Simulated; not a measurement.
TlCl

Input

```
crystal:
  lattice:
    - [0.0, 3.2195507644, 3.2195507644]
    - [3.2195507644, 0.0, 3.2195507644]
    - [3.2195507644, 3.2195507644, 0.0]
  atoms:
    - { symbol: Tl, position: [0.0, 0.0, 0.0] }
    - { symbol: Cl, position: [0.5, 0.5, 0.5] }
basis:
  ecutwfc: 420
kpoints:
  mp_grid: { grid: [8, 8, 8] }
hamiltonian:
  xc: pbe
scf:
  occupations: { method: gaussian, width: 0.02 }
output:
  forces: true
  stress: true
  eigenvalues: true
  write_density: true
  write_potential: true
  elf: true
  volumetric_format: npy
relax:
  adjacent_minimum: "off"
  f_tol: 0.01
  max_steps: 80
  cell: { stress_tol: 0.05 }
```

Run with:

```sh
dft run input.yaml --threads 1 --pin off --max-ram 2560MiB --backend cpu --events-out ev --progress --plain --runs-dir out
```

Below, planes, directions and counts refer to the conventional cell (a = 6.53 Å, b = 6.53 Å, c = 6.53 Å, α = 90.00°, β = 90.00°, γ = 90.00°).

The fields are those of the relaxed geometry.

Space group Fm-3m; a cell that goes back to a database of computed crystals (as listed there, or changed since), not necessarily the ambient phase; started from the database_225 prototype, which need not be the ambient phase.

The calculation used DFT PBE, scalar-relativistic, plane waves, PAW.

The density is the valence pseudo-density of a PAW calculation; it isn't the true density close to the nuclei.

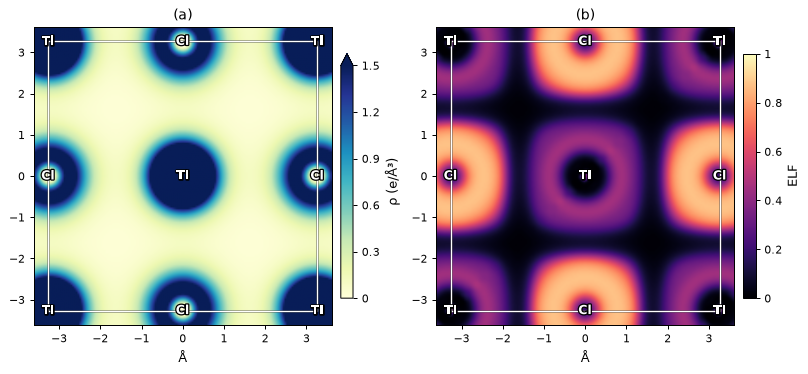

Figure 1. (a) valence pseudo-density; (b) ELF on the (010) plane of the conventional cell.

**Read the bonding off the picture.**

The section cuts through Tl and Cl sites. Tl–Cl (3.26 Å): the density is about 0.11 e/Å³ at the midpoint; the ELF is about 0.10 at the midpoint: no localised pair shows between them. Between the atoms the lowest density in this plane is 0.02 e/Å³.

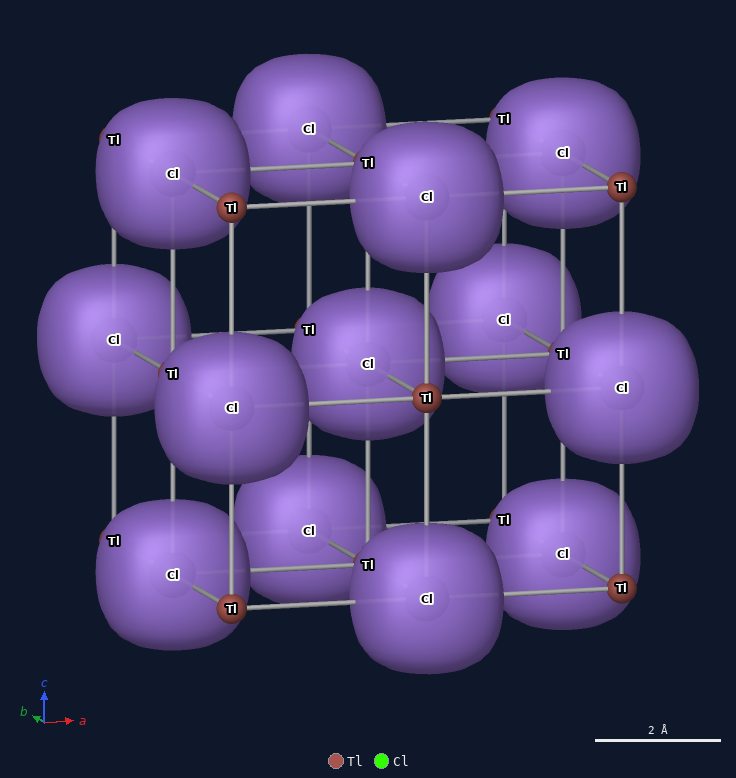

Figure 2. Isosurface of the electron localisation function at 0.65 (purple), seen slightly off an axis. Core shells and regions of very low density are left out. Sticks mark near contacts.

**Describe the localisation domains.**

The ELF exceeds this value in four regions wrapped around Cl (the valence shell of each), counted in one cell of 8 atoms. Any copies at cell faces, edges or corners count once.

**Does the calculation give a band gap?**

It is gapped, with a Kohn–Sham gap of 2.6 eV at the computed k-points, an upper bound to the gap of this method.

Timing: the PBE cell relaxation behind this (2 atoms in its input) took 8.1 s of wall time on one thread of Arm Neoverse V1, with a peak memory of 0.33 GiB. The host was shared, so the time is rough. The program was a development build.
